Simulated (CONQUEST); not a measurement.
**A series of single points on MgTe**

System: MgTe (P6₃/mmc, 8 atoms in the cell).
Method: Kohn-Sham DFT of a periodic cell, PBEsol, PseudoDojo NC PBEsol, no spin polarisation (CONQUEST 1.3).

The 7 runs differ only in the geometry, by an even scaling of the cell at fixed fractional positions. The structure derives from a Materials Project entry.

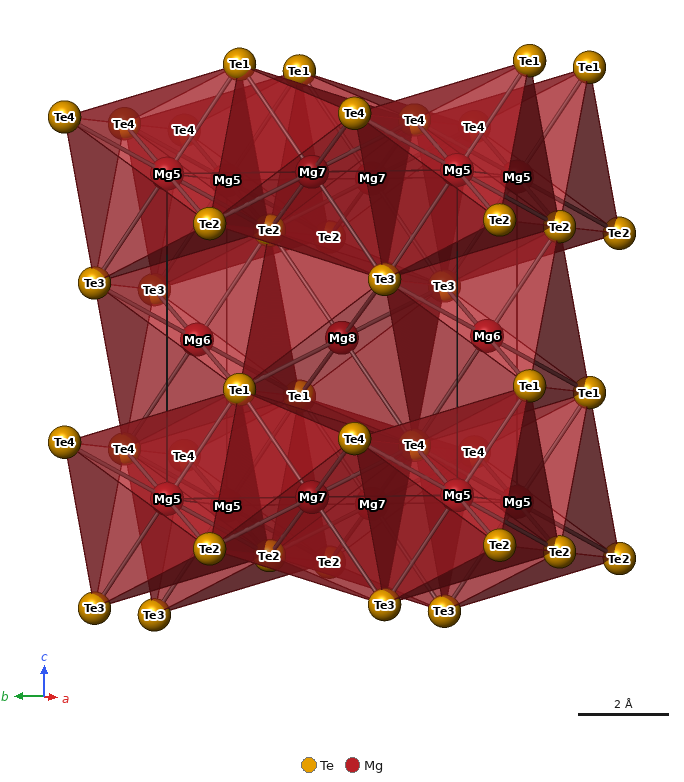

Figure 1. The structure of run 4 (polyhedral view of the cell of the calculation, seen at an oblique angle; polyhedra are completed across the faces of the cell; atoms are numbered from 1 in the order of the input).

## Input of run 4
```
IO.Title MgTe
IO.Coordinates coords.dat
IO.FractionalAtomicCoords T
IO.Iprint 2
IO.Iprint_init 1
General.NumberOfSpecies 2
General.PseudopotentialType hamann
AtomMove.TypeOfRun static
AtomMove.FullStress T
Grid.PointsAlongX 40
Grid.PointsAlongY 64
Grid.PointsAlongZ 72
DM.SolutionMethod diagon
Diag.MPMesh T
Diag.GammaCentred T
Diag.MPMeshX 6
Diag.MPMeshY 4
Diag.MPMeshZ 4
Diag.kT 0.00183747
minE.SCTolerance 1e-6
SC.MaxIters 100
IO.AtomChargeOutput T
%block ChemicalSpeciesLabel
1 127.600 Te
2 24.310 Mg
%endblock
```

Command:
```bash
OMP_NUM_THREADS=1 Conquest
```

Lattice vectors (Å) and fractional positions of run 4:
```
   4.214294    0.000000    0.000000
   0.000000    6.862112    0.000000
   0.000000    0.000000    7.299372
Te  0.000000  0.750000  0.333333
Te  0.500000  0.750000  0.833333
Te  0.000000  0.250000  0.666667
Te  0.500000  0.250000  0.166667
Mg  0.000000  0.000000  0.000000
Mg  0.500000  0.000000  0.500000
Mg  0.000000  0.500000  0.000000
Mg  0.500000  0.500000  0.500000
```

Run 6 has the same physical settings and fractional positions; its lattice vectors (Å) are:
```
   4.269752    0.000000    0.000000
   0.000000    6.952413    0.000000
   0.000000    0.000000    7.395427
```

## Results, with one run withheld

```tsv
run	volume per atom (Å³)	free energy per atom, from the lowest run given (meV)	pressure (GPa)	gap on the mesh (eV)
1	24.803	23.22	4.19	0.65
2	25.331	11.83	2.76	0.66
3	25.859	4.50	1.68	0.66
4	26.386	0.67	0.68	0.66
5	26.914	0.00	−0.29	0.66
6	27.442	?	?	?
7	27.969	8.01	−2.02	0.66
```

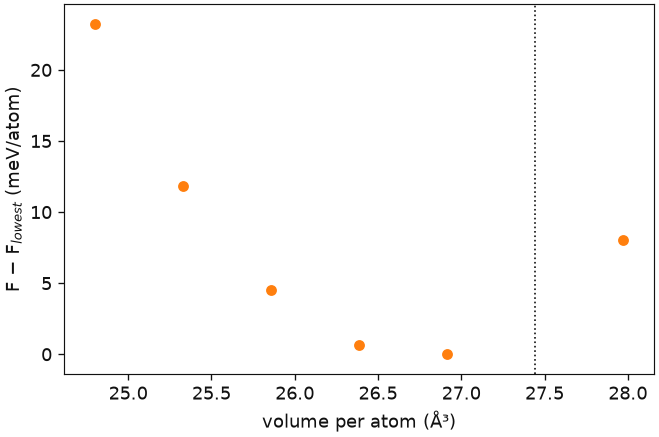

Figure 2. Free energy per atom of the runs given; the dotted line marks run 6.

Estimate the energy of run 6 from the others.

A cubic polynomial in V^(−2/3) (the Birch–Murnaghan form), fitted to the 6 runs given, misses them by at most 0.07 meV per atom. With x = V^(−2/3) − 0.11343 Å⁻², it reads F = 1.7307 + 2296.5 x + 7.1e+05 x² − 4.0225e+06 x³ (meV per atom). At run 6 it gives 2.61 meV per atom, and the run itself gives 2.55. The slope of the fit gives a pressure −dF/dV of −1.22 GPa there, and the run prints −1.26 GPa. The fit has its minimum at 26.738 Å³ per atom, where V d²F/dV² gives 48.6 GPa. Cell shape and fractional positions are held, so this is the stiffness under even scaling; the relaxed bulk modulus wasn't computed.

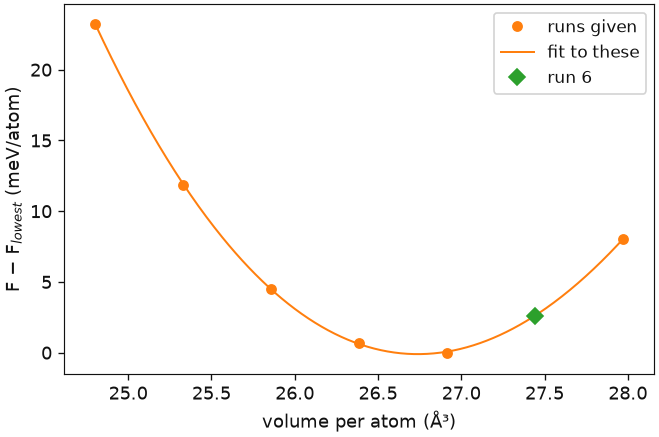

Figure 3. The fit and the withheld run.

## Some lines of the output (run 6)
```
[...]
      Using Fermi-Dirac smearing
          DFT Total Energy                 :      -656.056823777160389 Ha
          Free Energy (E-TS)               :      -656.077651030836478 Ha
          DFT Total Energy                 :      -656.073874120759797 Ha
          Free Energy (E-TS)               :      -656.074673830534948 Ha
          DFT Total Energy                 :      -656.074527166039616 Ha
          Free Energy (E-TS)               :      -656.074555175997375 Ha
          DFT Total Energy                 :      -656.074551819432600 Ha
          Free Energy (E-TS)               :      -656.074553939070711 Ha
          DFT Total Energy                 :      -656.074552181461968 Ha
      | Free Energy as E-TS      =      -656.074553939070711 Ha
      |* DFT total energy        =      -656.074552181461968 Ha
    force: Average pressure:     -1.26495436 GPa
```

Notes: With a small basis of atomic orbitals these values can differ much from converged plane-wave results.

Time and hardware: 7 timed runs behind this (PBEsol equation of state) needed 96 s to 2.4 min of wall time each (median 1.9 min), on one thread of AMD EPYC 7R43 (Zen 3). The hosts were shared with other jobs.
